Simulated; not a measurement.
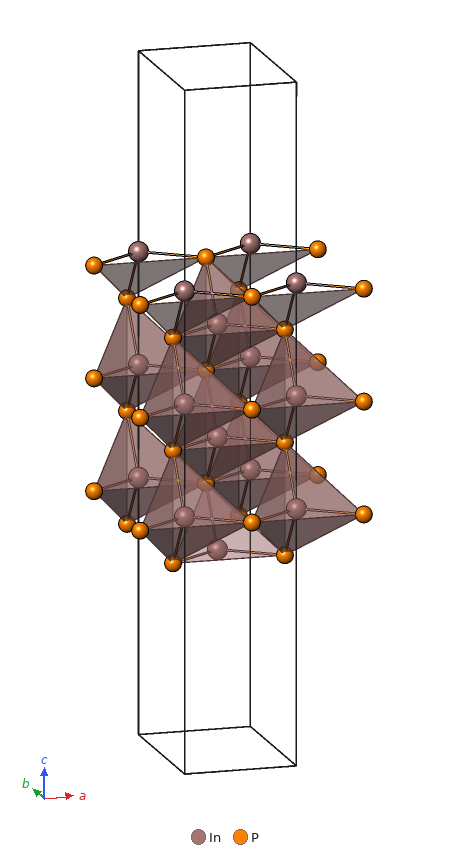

This polyhedral model is shown from the side at a slight tilt. One simulation cell is framed, with atoms on its boundary repeated. Some atoms of the next cells are drawn as well.

InP, a = 4.21 Å, b = 5.96 Å, c = 25.54 Å, α = 90.00°, β = 90.00°, γ = 90.00°.

The numbers come from DFT PBE, scalar-relativistic, plane waves, PAW, using an energy cutoff of 420 eV, k-point mesh 8×6×1, Gaussian smearing of 0.05 eV, no spin polarisation.

**Classify it as metallic or gapped, with the value.**

A semiconductor at this level, with a gap of 0.42 eV on the k-mesh (the true edges may lie between mesh points, so the gap can be somewhat smaller).

Its origin is a structure based on an entry of the Materials Project, from which, or from its relaxed cell, a slab was cut. Earlier steps of the study may have refined or changed the cell and positions. The program was used for an electronic-structure calculation on it.

At this level of theory the cell isn't at rest (force components up to 1.1 eV/Å), so its distances can differ from those at equilibrium, the more so the softer the solid.

The PBE single point behind this (12 atoms in its input) took 15 s of wall time on 4 threads of Intel Xeon 6975P-C (Granite Rapids), with a peak memory of 1.5 GiB. The command was `dft run input.yaml --threads 4 --pin off --max-ram 8192MiB --backend cpu --events-out ev --progress --plain --runs-dir out`. The host was shared, and the program was a development build.
